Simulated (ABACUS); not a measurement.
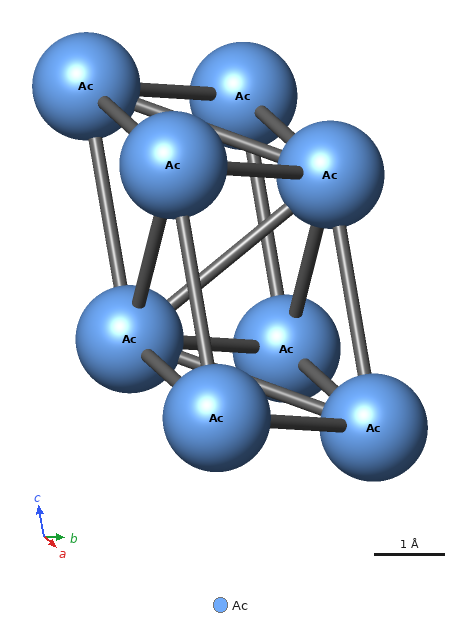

*The input geometry (ball-and-stick view of the reduced cell, seen slightly off an axis).*

Near neighbours in the crystal (not all of them lie inside the picture): Ac has 12 Ac at 3.75 to 3.76 Å.

# Ac: elastic calculation (part 1 of 2)

Ac (I4/mmm, 1 atom in the cell), computed with Kohn-Sham DFT of a periodic cell, PBEsol, PseudoDojo NC SR 0.4.1 PBEsol standard, unnamed-code NC actinides, no spin polarisation (ABACUS 3.10.1).

The structure derives from an entry of the Crystallography Open Database. It belongs to a series of runs on one base structure; here: Voigt strain 1 of -0.005.

Input file
```
INPUT_PARAMETERS
suffix              Ac
calculation         scf
basis_type          pw
pseudo_dir          ./
symmetry            1
dft_functional      pbesol
ecutwfc             113
pseudo_rcut         7
nspin               1
nbands              19
ks_solver           dav
smearing_method     mv
smearing_sigma      0.00734986
scf_thr             1e-09
scf_nmax            100
mixing_type         broyden
mixing_beta         0.7
cal_force           1
cal_stress          1
kpar                4
```

File STRU
```
ATOMIC_SPECIES
Ac 227.0277 Ac.upf

LATTICE_CONSTANT
1.8897261246

LATTICE_VECTORS
0.0000000000 2.6555000000 2.6555000000
2.6422225000 0.0000000000 2.6555000000
2.6422225000 2.6555000000 0.0000000000

ATOMIC_POSITIONS
Direct

Ac
0.0
1
0.0000000000 0.0000000000 0.0000000000 1 1 1
```

File KPT
```
K_POINTS
0
Gamma
9 9 9 0 0 0
```

Machine: 4 threads of AMD EPYC 7571, 12 GiB of memory available, shared host.

Command:
```bash
OMP_NUM_THREADS=1 mpirun -np 4 abacus > log
```

Output
```
ABACUS v3.10.1

               Atomic-orbital Based Ab-initio Computation at UStc

 ------------------------------------------------------------------------------------

 READING GENERAL INFORMATION
                           global_out_dir = OUT.Ac/
                           global_in_card = INPUT
                               pseudo_dir = ./
                              orbital_dir =
                                    DSIZE = 4
                                    GSIZE = 1

 READING UNITCELL INFORMATION
                                    ntype = 1
                  lattice constant (Bohr) = 1.88973
              lattice constant (Angstrom) = 1

 READING ATOM TYPE 1
                               atom label = Ac
                      L=0, number of zeta = 1
                      L=1, number of zeta = 1
                      L=2, number of zeta = 1
             number of atom for this type = 1

                        TOTAL ATOM NUMBER = 1
DIRECT COORDINATES
    atom                   x                   y                   z     mag                  vx                  vy                  vz
taud_Ac1            0.0000000000        0.0000000000        0.0000000000  0.0000        0.0000000000        0.0000000000        0.0000000000

                          Volume (Bohr^3) = 251.471
                             Volume (A^3) = 37.2642

 Lattice vectors: (Cartesian coordinate: in unit of a_0)
                   +0             +2.6555             +2.6555
             +2.64222                  +0             +2.6555
             +2.64222             +2.6555                  +0
 Reciprocal vectors: (Cartesian coordinate: in unit of 2 pi/a_0)
            -0.189235           +0.188288           +0.188288
            +0.189235           -0.188288           +0.188288
            +0.189235           +0.188288           -0.188288
 The esolver type has been set to : ksdft_pw

                PAO radial cut off (Bohr) = 7

 Read in pseudopotential file is Ac.upf
                     pseudopotential type = NC
          exchange-correlation functional = PBESOL
                 nonlocal core correction = 1
                        valence electrons = 29
                                     lmax = 3
                           number of zeta = 7
                     number of projectors = 10
                           L of projector = 0
                           L of projector = 0
                           L of projector = 0
                           L of projector = 1
                           L of projector = 1
                           L of projector = 1
                           L of projector = 2
                           L of projector = 2
                           L of projector = 3
                           L of projector = 3
     initial pseudo atomic orbital number = 19

 SETUP THE ELECTRONS NUMBER
            electron number of element Ac = 29
      total electron number of element Ac = 29
            AUTOSET number of electrons:  = 29
                           occupied bands = 15
                                   NBANDS = 19
                                   NLOCAL = 9

%%%%%%%%%%%%%%%%%%%%%%%%%%%%%%%%%%%%%%%%%%%%%%%%%%%%%%%%%%%%%%%%%%%%%%%%%%%%%%%%%%%%%%%%%%%%%%%%%%%%%%%%%%
 Warning: the number of valence electrons in pseudopotential > 3 for Ac: [Rn] 6d1 7s2
 Pseudopotentials with additional electrons can yield (more) accurate outcomes, but may be less efficient.
 If you're confident that your chosen pseudopotential is appropriate, you can safely ignore this warning.
%%%%%%%%%%%%%%%%%%%%%%%%%%%%%%%%%%%%%%%%%%%%%%%%%%%%%%%%%%%%%%%%%%%%%%%%%%%%%%%%%%%%%%%%%%%%%%%%%%%%%%%%%%

 SETUP THE PLANE WAVE BASIS
 energy cutoff for charge/potential (unit:Ry) = 452
            fft grid for charge/potential = [ 50, 48, 48 ]
                        fft grid division = [ 1, 1, 1 ]
        big fft grid for charge/potential = [ 50, 48, 48 ]
                                     nbxx = 115200
                                     nrxx = 115200

 SETUP PLANE WAVES FOR CHARGE/POTENTIAL
                    number of plane waves = 40793
                         number of sticks = 1557

 PARALLEL PW FOR CHARGE/POTENTIAL
     PROC   COLUMNS(POT)             PW
        1           1557          40793
 --------------- sum -------------------
        1           1557          40793
                            number of |g| = 2397
                                  max |g| = 40.8792
                                  min |g| = 0

----------- Double Check Mixing Parameters Begin ------------
mixing_type: broyden
mixing_beta: 0.7
mixing_gg0: 1
mixing_gg0_min: 0.1
mixing_ndim: 8
----------- Double Check Mixing Parameters End ------------

 LATTICE VECTORS: (CARTESIAN COORDINATE: IN UNIT OF A0)
                   +0             +2.6555             +2.6555
             +2.64222                  +0             +2.6555
             +2.64222             +2.6555                  +0
                       right hand lattice = 1
                                   NORM_A = 3.75544
                                   NORM_B = 3.74607
                                   NORM_C = 3.74607
                           ALPHA (DEGREE) = 60.1657
                           BETA  (DEGREE) = 59.9172
                           GAMMA (DEGREE) = 59.9172

 The lattice vectors have been changed (STRU_SIMPLE.cif)

(for optimal symmetric configuration:)
                             BRAVAIS TYPE = 6
                     BRAVAIS LATTICE NAME = 06. Tetrogonal I (body-centered)
                                    ibrav = 6
                                    IBRAV = 6
                                  BRAVAIS = BODY CENTERED TETROGONAL CELL
                       LATTICE CONSTANT A = 3.75544
                                C/A RATIO = 1.40714
Original cell was already a primitive cell.
                        ROTATION MATRICES = 16
              PURE POINT GROUP OPERATIONS = 16
                   SPACE GROUP OPERATIONS = 16
                              POINT GROUP = D_4h
               POINT GROUP IN SPACE GROUP = D_4h

 SETUP K-POINTS
                                    nspin = 1
                   Input type of k points = Monkhorst-Pack(Gamma)
                                   nkstot = 729
                       right hand lattice = 1
(for reciprocal lattice: )
                             BRAVAIS TYPE = 6
                     BRAVAIS LATTICE NAME = 06. Tetrogonal I (body-centered)
                                    ibrav = 6
                       right hand lattice = 1
(for k-lattice: )
                             BRAVAIS TYPE = 6
                     BRAVAIS LATTICE NAME = 06. Tetrogonal I (body-centered)
                                    ibrav = 6
                       right hand lattice = 1
                        ROTATION MATRICES = 16
                               nkstot_ibz = 75
K-POINTS REDUCTION ACCORDING TO SYMMETRY
     IBZ    DIRECT_X    DIRECT_Y    DIRECT_Z  WEIGHT  ibz2bz
       1  0.00000000  0.00000000  0.00000000  0.0014       0
       2  0.11111111  0.11111111  0.11111111  0.0110       1
       3  0.22222222  0.22222222  0.22222222  0.0110       2
       4  0.33333333  0.33333333  0.33333333  0.0110       3
       5  0.44444444  0.44444444  0.44444444  0.0110       4
       6  0.11111111  0.11111111  0.00000000  0.0055      10
       7  0.22222222  0.22222222  0.11111111  0.0219      11
       8  0.33333333  0.33333333  0.22222222  0.0219      12
       9  0.44444444  0.44444444  0.33333333  0.0219      13
      10  0.44444444 -0.44444444  0.44444444  0.0219      14
      11  0.33333333  0.44444444  0.33333333  0.0219      15
      12  0.22222222  0.22222222  0.33333333  0.0219      16
      13  0.11111111  0.22222222  0.11111111  0.0110      17
      14  0.22222222  0.22222222  0.00000000  0.0055      20
      15  0.33333333  0.11111111  0.33333333  0.0219      21
      16  0.44444444  0.44444444  0.22222222  0.0219      22
      17  0.44444444 -0.33333333  0.44444444  0.0219      23
      18  0.33333333 -0.44444444  0.33333333  0.0219      24
      19  0.22222222  0.44444444  0.22222222  0.0110      25
      20  0.33333333  0.33333333  0.00000000  0.0055      30
      21  0.44444444  0.44444444  0.11111111  0.0219      31
      22  0.44444444 -0.22222222  0.44444444  0.0219      32
      23  0.33333333 -0.33333333  0.33333333  0.0110      33
      24  0.44444444  0.44444444  0.00000000  0.0055      40
      25  0.44444444 -0.11111111  0.44444444  0.0110      41
      26  0.00000000  0.11111111  0.11111111  0.0027      90
      27  0.22222222  0.11111111  0.11111111  0.0055      92
      28  0.33333333  0.22222222  0.22222222  0.0110      93
      29  0.44444444  0.33333333  0.33333333  0.0110      94
      30 -0.44444444  0.44444444  0.44444444  0.0110      95
[... 45 further k points ...]

                               nkstot now = 75
[... K-POINTS DIRECT COORDINATES: 75 rows ...]

           k-point number in this process = 19
       minimum distributed K point number = 18
[... stars of the k points ...]

[... K-POINTS CARTESIAN COORDINATES: 19 rows ...]

[... K-POINTS DIRECT COORDINATES: 19 rows ...]

 SETUP PLANE WAVES FOR WAVE FUNCTIONS
     energy cutoff for wavefunc (unit:Ry) = 113
              fft grid for wave functions = [ 50, 48, 48 ]
                    number of plane waves = 6535
                         number of sticks = 455

 PARALLEL PW FOR WAVE FUNCTIONS
     PROC   COLUMNS(POT)             PW
        1            455           6535
 --------------- sum -------------------
        1            455           6535

 SETUP NONLOCAL PSEUDOPOTENTIALS IN PLANE WAVE BASIS
 Ac non-local projectors:
 projector 1 L=0
 projector 2 L=0
 projector 3 L=0
 projector 4 L=1
 projector 5 L=1
 projector 6 L=1
 projector 7 L=2
 projector 8 L=2
 projector 9 L=3
 projector 10 L=3
      TOTAL NUMBER OF NONLOCAL PROJECTORS = 36

 Init Non-Local PseudoPotential table :
 Init Non-Local-Pseudopotential done.

                                     npwx = 5108

 Make real space PAO into reciprocal space.
       max mesh points in Pseudopotential = 701
     dq(describe PAO in reciprocal space) = 0.01
                                    max q = 1280

 number of pseudo atomic orbitals for Ac is 7
WARNING: norm of atomic wavefunction # 3 of atomic type Ac is 0.973397, renormalized
WARNING: norm of atomic wavefunction # 5 of atomic type Ac is 0.999995, renormalized
WARNING: norm of atomic wavefunction # 7 of atomic type Ac is 0.983721, renormalized

 -------------------------------------------
 SELF-CONSISTENT
 -------------------------------------------
                                 init_chg = atomic

 PW ALGORITHM --------------- ION=   1  ELEC=   1--------------------------------

 Notice: Threshold on eigenvalues was too large.
 hsover_error=0.29 > DRHO=0.0386945
 Origin diag ethr = 0.01
 New diag ethr = 0.000133429

 Density error is 0.0369526022134
                          Error Threshold = 0.000133429336357
----------------------------------------------------------
     Energy           Rydberg                 eV
----------------------------------------------------------
 E_KohnSham     -798.1248881665      -10859.0461946776
 E_Harris       -803.4892387521      -10932.0319287115
 E_Fermi        1.2321075137         16.7636827356
----------------------------------------------------------

 PW ALGORITHM --------------- ION=   1  ELEC=   2--------------------------------
```
